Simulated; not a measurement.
Geometry relaxation, with input and output: CrTe2 (part 3 of 3)

Continued. System: CrTe2 (slab, 3 atoms in the cell). Method: DFT r2SCAN, scalar-relativistic, plane waves, PAW, spin-polarised; cutoff 500 eV, 15×15×1 k-mesh, Gaussian smearing of 0.1 eV, collinear spins. The structure derives from a Materials Project entry.

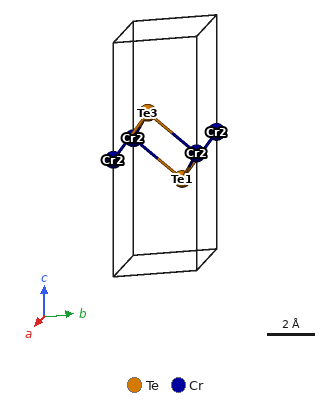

**Figure 1.** The geometry at step 3 of the log (ball-and-stick view of the cell of the calculation, with the vacuum cut short, seen slightly off an axis; atoms are numbered from 1 in the order of the input).

```
basis re-selected at this cell: Δ(F+E_penalty+E_count) = -9.170e-4 eV, ΔP = +0.006 N/m vs the last step (what re-selecting the basis moved, of the pressure what is left beyond the Pulay correction that the steps carried, after the strain that the cell walked since its last selection, with what the two solves' SCF thresholds leave and, on support functions, any second-order correction that the steps lacked; it is no measure of the basis error at this ecutwfc). The dense FFT grid was sized anew with the basis: this SCF ran on 30×30×240 points, the steps before it on 27×27×240, so part of this shift can come from that change (see relax.cell in the input reference). This SCF's stress stands 3.24e-3 N/m from its target on what of the cell is left free (relax.cell.stress_2d_tol is 2.00e-2 N/m) and its largest allowed force component is 1.10e-3 eV/Å (relax.f_tol is 5.00e-3 eV/Å): within both
WARN: The output density's exchange-correlation potential varies sharply where the density is thin. Do not read a vacuum level from v_tot or v_xc, or from such a field of the output density. On a cell that repeats whose density bears no net charge and no dipole along the vacuum's axis use v_es (v_loc + v_h of the components); under efield.dipole_correction with no amplitude use v_es + v_field, which holds any external_charges[].barrier, or the levels of the report's work_function block, which leave it out; under a non-zero efield.amplitude the vacuum is tilted and has no level; on a cell that repeats and bears such a dipole with no correction it is tilted too, and efield.dipole_correction with no amplitude gives each side of its ramp a level where efield: is served; in a cell that repeats whose density bears a net charge (total_charge, or a fill off its count) it is curved and has none; of a slab under crystal.periodic whose density bears no net charge use v_es, which has a level on each side, short of where the two are joined; of another it falls or rises all the way out and has none; of a slab beside external_charges read slab_vacuum_level instead, which it has where they leave it neutral. The grid or the basis barely resolves most such structure, and the values can differ between equally converged runs; as a rule a tighter scf.convergence.dr2_threshold does not remove it. Where the density itself ripples (under the LDA too) a higher basis.ecutwfc lessens it. The files hold the spikes' plane waves up to the density's cutoff. Files: v_tot_of_output_density and the like, and their columns of v_z.tsv (output.write_potential); v_xc_of_output_density and the like, and their columns of v_comp_z.tsv (output.write_potential_components). Measured: with its Gaussian average of σ = 0.25 Å subtracted twice, the exchange-correlation potential is over 0.1 eV at 7435 of the grid points where the equally averaged density (valence and model cores) is under 1e-3 e/Å³, and 0.373 eV at the most among them, at an averaged density of 9.5e-4 e/Å³. The input density's (outcome.potential() and, of a run that writes arrays, v_tot and v_xc) is over 0.1 eV, so measured, at 7405 points of its own thin density, 0.373 eV at the most. See output.write_potential in the manual, Limitations
SCF converged after 14 iterations
Stability not checked: this state was not tested for a lower state beside it, because the mixer in use, unlike msr1, does not test its closes by its own steps (another_mixer; see scf.mixing.algorithm and scf.lower_state_search)
an eigenvalue changed by more than its tolerance at an iteration that met the thresholds in force, so the SCF went on 2 times, its first undamped step at iteration 13: the last check found none over its tolerance
Magnetization: 2.5254 μB (24.2627 up, 21.7373 down)
Absolute magnetization: 3.8583 μB (∫|ρ↑−ρ↓|, with the PAW one-centre terms)
Spin contamination: 0.3871 ħ² per cell (⟨S²⟩ above its minimum at these occupations)
Per-site moments (μB) at R_I (Å): [(-0.19582448797842547, 1.119878319569314), (2.959531553591384, 1.119878319569314), (-0.19582448797842644, 1.1198783195693156)]
Free energy (F): -17373.299357 eV
Harris-Foulkes:  -17373.299357 eV  (|F-HF|=2.18e-11)
Internal energy: -17373.292323 eV  (E = F + TS)
E sigma→0 (E₀):  -17373.295840 eV
Entropy (-TS):   -0.007034 eV (-2.345 meV/atom)
Fermi energy:    -5.555141 eV
--- Per-component energies (eV) ---
  E_band       = -1475.471943
  E_kinetic    = 702.564241
  E_local      = -106329.728201  (includes V_loc(G=0)·N_el)
  E_nonlocal   = -536.560254
  E_hartree    = 53059.559707
  E_xc         = -366.230507
  E_vxc        = -420.894394  (∫ρ·V_xc dr)
  E_paw        = -10579.881914  (= ΣΔE_a)
  E_vpaw       = -1036.284823  (= ΣTr[D̂ρ^β])
  E_aug_tail   = 0.000148  (compensation charges beyond the density's cutoff)
  E_vtau       = 26.311900  (kinetic-family band-sum trace: ∫τ·v_τ [+ j·A + Jᵃ·Aᵃ] dr)
  E_ewald      = 46676.687074
  E_core_change = 0.297384  (= ΣΔE_core)
  E_smearing   = -0.007034  (= −TS)
  E_closure    = -0.000000  (closes the sum)
  Σ components = -17373.299357   (vs F -17373.299357, Δ=0.00e0)
--- Forces (eV/Å), atoms counted from 1 ---
  atom   1  Te     0.00000000    -0.00000000     0.00110419
  atom   2  Cr    -0.00000000     0.00000000     0.00000000
  atom   3  Te    -0.00000000     0.00000000    -0.00110419
  max |Σ_I F_I| component: 1.73e-18 eV/Å
--- 2D stress c σ (N/m, compression-positive) ---
       -0.003238       0.000000       0.000000
        0.000000      -0.003238      -0.000000
        0.000000      -0.000000      -0.000000
  P = ½ c Tr σ = -0.0032 N/m
--- Band table (eV; the first three rows and the last of 54) ---
  k-point 0 ↑: bands = ["-80.9170", "-51.1079", "-51.1079", "-51.0846", "-42.5582", "-42.5582", "-42.5568", "-42.5568", "-42.4819", "-42.4819", "-42.4783", "-42.4783", "-42.4511", "-42.4493", "-17.8037", "-16.7386", "-9.8605", "-7.5950", "-7.5950", "-6.7826", "-6.7826", "-6.7028", "-6.4792", "-3.7020", "-3.7020", "-2.1584", "-2.1584", "-0.3834 (-0.3861°)", "-0.0176", "0.5395"]
  k-point 1 ↑: bands = ["-80.9170", "-51.1084", "-51.1080", "-51.0846", "-42.5581", "-42.5577", "-42.5569", "-42.5563", "-42.4819", "-42.4819", "-42.4786", "-42.4783", "-42.4508", "-42.4490", "-17.7482", "-16.6996", "-9.8027", "-7.7107", "-7.5691", "-6.8900", "-6.8209", "-6.7238", "-6.3135", "-4.0313", "-3.7781", "-2.5210", "-2.2312", "-0.2989 (-0.3020°)", "0.0441", "0.6125"]
  k-point 2 ↑: bands = ["-80.9169", "-51.1099", "-51.1084", "-51.0845", "-42.5579", "-42.5570", "-42.5562", "-42.5549", "-42.4820", "-42.4819", "-42.4794", "-42.4785", "-42.4499", "-42.4483", "-17.5847", "-16.5860", "-9.6330", "-7.9930", "-7.4939", "-7.1052", "-6.9249", "-6.7830", "-6.0736", "-4.7434", "-4.0022", "-3.2133", "-2.3914", "-0.0819 (-0.0854°)", "0.2254", "0.8164"]
  k-point 26 ↓: bands = ["-77.0360", "-47.2143", "-47.1980", "-47.1980", "-42.6017", "-42.6008", "-42.6008", "-42.5986", "-42.5252", "-42.5218", "-42.5218", "-42.5190", "-42.4823", "-42.4823", "-15.9166", "-15.9166", "-9.3869", "-9.0371", "-9.0371", "-8.2679", "-6.9974", "-6.9974", "-2.4178", "-2.3220", "-2.3220", "-2.1498", "-2.1498", "0.4909", "1.9095", "1.9095"]
  ° read free of the cell's end (the report's vacuum.weakly_bound_levels)
--- Relaxed structure (4 steps of the walk, 4 accepted, 1 SCFs on fresh bases) ---
  F+E_penalty+E_count = -17373.29935691 eV   max|allowed force component| = 1.104e-3 eV/Å   (the final SCF, on the basis selected at the relaxed cell)
  cell:  # Å, volume = 382.9140 Å³
    - [3.7044151295029923, -2.952768480820623e-11, 9.715754478194449e-85]
    - [-1.8522075647259246, 3.2081176083277767, -2.4252112454324535e-84]
    - [8.64385868705117e-84, -1.992384496260364e-83, 32.2204258476]
  atoms:
    - { symbol: Te, position: [0.33333333333333337, 0.6666666666666667, 0.4481015910516615] }
    - { symbol: Cr, position: [2.934883565724431e-34, -5.117153663496274e-35, 0.5] }
    - { symbol: Te, position: [0.6666666666666665, 0.3333333333333333, 0.5518984089483386] }
--- Löwdin populations: 3 sites ---
  site symbol       q [e]    m [muB]
     0     Te     16.1394    -0.3667
     1     Cr     13.5251     3.2358
     2     Te     16.1394    -0.3667
  spilling = 0.004262 (of n_electrons = 46.000000)
```

### Trajectory as extended XYZ (Å, eV, eV/Å), 5 frames, from step=1 to step=5
```
3
Lattice="3.6216 0.0000 0.0000 -1.8108 3.1364 0.0000 0.0000 0.0000 32.2204" Properties=species:S:1:pos:R:3:forces:R:3 step=1 energy=-17373.26800
Te    0.0000    2.0909   14.4295    0.0000   0.0000  -0.2240
Cr    0.0000    0.0000   16.1102    0.0000   0.0000   0.0000
Te    1.8108    1.0455   17.7909    0.0000   0.0000   0.2240
3
Lattice="3.6868 0.0000 0.0000 -1.8434 3.1929 0.0000 0.0000 0.0000 32.2204" Properties=species:S:1:pos:R:3:forces:R:3 step=2 energy=-17373.29073
Te    0.0000    2.1286   14.3989    0.0000   0.0000   0.2168
Cr    0.0000    0.0000   16.1102    0.0000   0.0000   0.0000
Te    1.8434    1.0643   17.8215    0.0000   0.0000  -0.2168
3
Lattice="3.7109 0.0000 0.0000 -1.8555 3.2138 0.0000 0.0000 0.0000 32.2204" Properties=species:S:1:pos:R:3:forces:R:3 step=3 energy=-17373.29815
Te    0.0000    2.1425   14.4440    0.0000   0.0000  -0.0205
Cr    0.0000    0.0000   16.1102    0.0000   0.0000   0.0000
Te    1.8555    1.0713   17.7764    0.0000   0.0000   0.0205
3
Lattice="3.7044 0.0000 0.0000 -1.8522 3.2081 0.0000 0.0000 0.0000 32.2204" Properties=species:S:1:pos:R:3:forces:R:3 step=4 energy=-17373.29844
Te    0.0000    2.1387   14.4380    0.0000   0.0000   0.0009
Cr    0.0000    0.0000   16.1102    0.0000   0.0000   0.0000
Te    1.8522    1.0694   17.7824    0.0000   0.0000  -0.0009
3
Lattice="3.7044 0.0000 0.0000 -1.8522 3.2081 0.0000 0.0000 0.0000 32.2204" Properties=species:S:1:pos:R:3:forces:R:3 step=5 energy=-17373.29936
Te    0.0000    2.1387   14.4380    0.0000   0.0000   0.0011
Cr    0.0000    0.0000   16.1102    0.0000   0.0000   0.0000
Te    1.8522    1.0694   17.7824    0.0000   0.0000  -0.0011
```

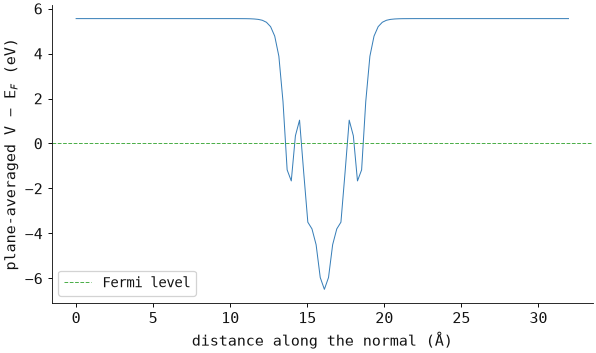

**Figure 2.** Plane average of the electrostatic potential energy of an electron across the cell, from the Fermi level. The vacuum level lies 5.56 eV above the Fermi level.

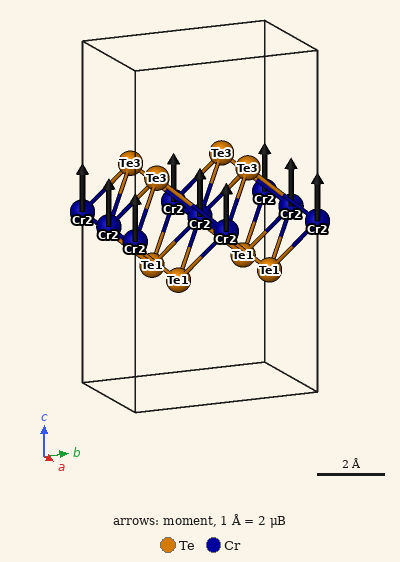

**Figure 3.** Magnetic moments of the sites as black arrows (ball-and-stick view of the 2 × 2 repeat of the cell, with the vacuum cut short, seen slightly off an axis; atoms are numbered from 1 in the order of the input); small moments hardly show. The run is collinear, so the axis drawn is arbitrary. Site moments: Cr2 (2.96 μB); Te1, Te3 (−0.20 μB). They are counted near the atoms and needn't add up to the moment of the cell.

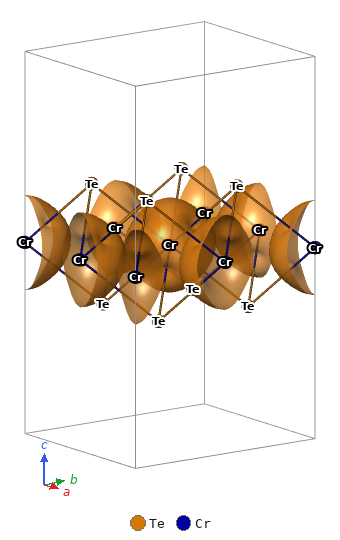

**Figure 4.** Isosurface of the spin density at +0.08 e/Å³ (orange), seen slightly off an axis. Sticks mark near contacts. The largest spin moments sit on Cr: +3.0 μB in one cell of 3 atoms: a single local moment. The cell of the calculation (3 atoms) carries 2.5 μB net. In a PAW calculation such maps are meaningful between the atoms, not at the nuclei.

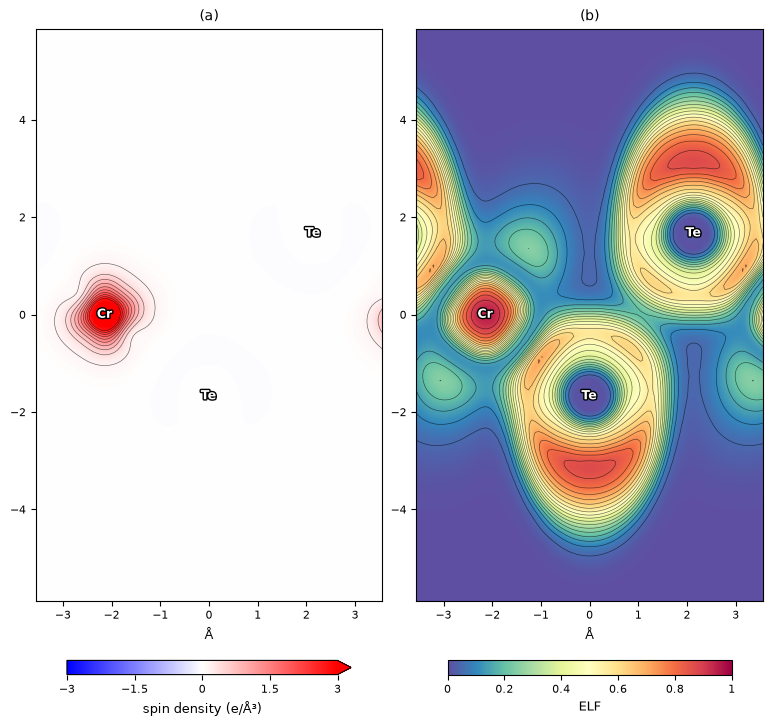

**Figure 5.** (a) spin density (up minus down); (b) electron localisation function on the (110) plane of the calculation cell, a cut from vacuum to vacuum. The section cuts through Te and Cr sites. Cr–Te (2.71 Å): the ELF is about 0.65 at the midpoint. The strong features right at Cr lie inside the PAW spheres (semicore, d or f shells) and say nothing about bonding. The largest spin moments sit on Cr: +3.0 μB in one cell of 3 atoms: a single local moment. The cell of the calculation (3 atoms) carries 2.5 μB net.

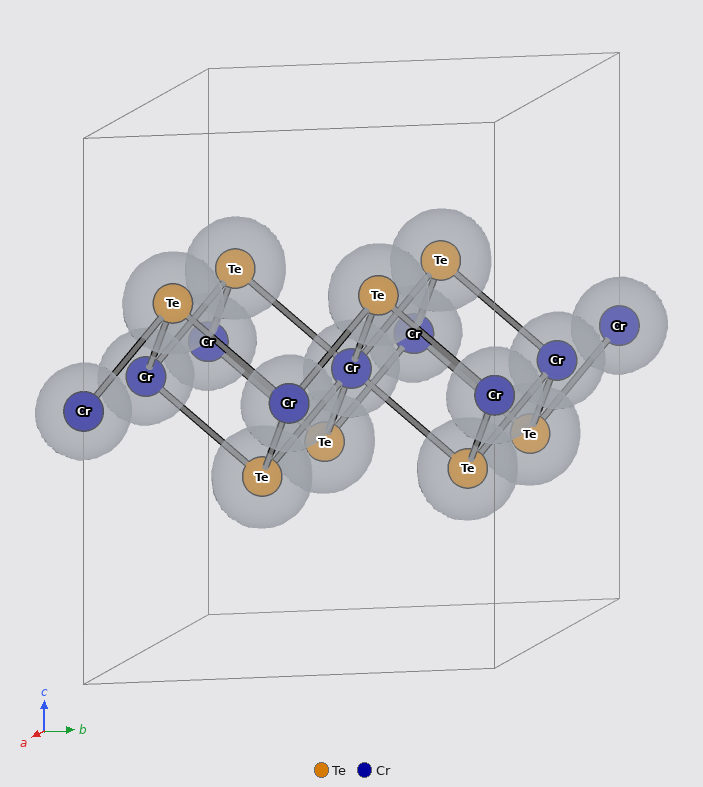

**Figure 6.** Isosurface of the valence pseudo-density at 0.8 e/Å³ (grey), seen slightly off an axis. Sticks mark near contacts. At this value the density breaks into separate islands; it holds about 70 % of the electrons treated as valence (semicore included). It is pinched off along the Cr–Te (2.71 Å) contacts. On the grid the lowest density along these lines, outside the cores, is 0.34 e/Å³ (Cr–Te, 2.71 Å).

This output came from the following input.

### Input file
```yaml
crystal:
  lattice:
    - [3.6215972293, 0.0, 0.0]
    - [-1.8107986146, 3.1363952028, 0.0]
    - [0.0, 0.0, 32.2204258476]
  atoms:
    - { symbol: Te, position: [0.3333333333, 0.6666666667, 0.4478378984], spin: -0.14 }
    - { symbol: Cr, position: [0.0, 0.0, 0.5], spin: 2.89 }
    - { symbol: Te, position: [0.6666666667, 0.3333333333, 0.5521621016], spin: -0.14 }
  periodic: [true, true, false]
basis:
  ecutwfc: 500
kpoints:
  mp_grid: { grid: [15, 15, 1] }
hamiltonian:
  xc: r2scan
scf:
  occupations: { method: gaussian, width: 0.1 }
output:
  forces: true
  stress: true
  eigenvalues: true
  populations: true
  write_density: true
  write_potential: true
  elf: true
  volumetric_format: npy
magnetization:
  spin_polarized: true
relax:
  adjacent_minimum: "off"
  f_tol: 0.005
  max_steps: 50
  cell: { stress_2d_tol: 0.02 }
```

Launch command:
```bash
dft run input.yaml --threads 2 --pin off --max-ram 5120MiB --backend cpu --events-out ev --progress --plain --runs-dir out
```

### Results in brief

```csv
quantity,value
outcome,converged
electrons treated,46
free energy,−17373.2994 eV
"work function, top face",5.56 eV
"work function, bottom face",5.56 eV
Fermi energy,−5.555 eV
gap on the k-point mesh,none (metallic)
net moment of the cell,2.53 μB
integrated absolute moment,3.86 μB
final volume,382.91 Å³
work function (upper face),5.56 eV
largest force (length of the vector) at the end,0.001 eV/Å
hardware,"2 threads of Intel Xeon (Sapphire Rapids), 64 GiB of memory available, shared host"
wall time,3.7 min (CPU time 7.3 min)
peak memory,1.9 GiB
```

The electronic state found may not be the lowest one. Warnings of the run: the exchange-correlation potential is rough where the density is thin.
